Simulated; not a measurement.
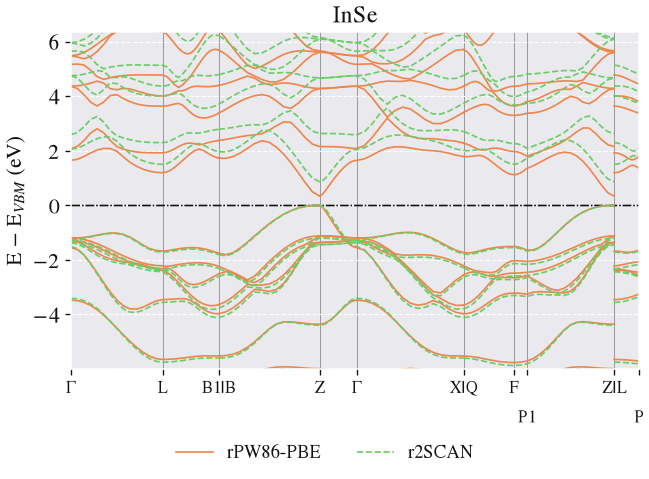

Band structures of InSe, space group R3m, 4 atoms in the primitive cell (a = 4.000 Å, c = 25.320 Å (hexagonal axes)), by two methods on the same cell. Each is counted from its own valence-band top.

### What changes from one method to the other?

rPW86-PBE gives a gap of 0.34 eV along the path and r2SCAN gives a gap of 0.87 eV along the path. Over the top 3 filled bands the two differ by 0.07 eV on average.

Settings. rPW86-PBE: built-in PAW, no spin polarisation, no spin-orbit coupling, 8×8×8 k mesh, 420 eV cutoff, Fermi-Dirac smearing of 0.05 eV. r2SCAN: built-in PAW, no spin polarisation, no spin-orbit coupling, 8×8×8 k mesh, 500 eV cutoff, Fermi-Dirac smearing of 0.05 eV.

In reduced coordinates of the cell that was run, L is (0.5, 0, 0), B1 is (0.5, 0.179, −0.179), B is (0.821, 0.5, 0.179), Z is (0.5, 0.5, 0.5), X is (0.34, 0, −0.34), Q is (0.66, 0.34, 0), F is (0.5, 0.5, 0), P1 is (0.66, 0.66, 0.179) and P is (0.821, 0.34, 0.34). The cell is at 5 GPa in rPW86-PBE and 1 GPa in r2SCAN. Spin-orbit coupling is left out, which matters for In and Se. The PAW data sets were made with another functional. LDA, GGA and most meta-GGA functionals understate gaps.

Wall times with 4 atoms in the input: rPW86-PBE band structure, 35 s on 2 threads of Arm Neoverse V2; r2SCAN band structure, 76 s on 2 threads of Intel Xeon at 2.5 GHz (Skylake/Cascade Lake). This isn't a like-for-like benchmark. The hosts were shared with other jobs. The program was a development build.
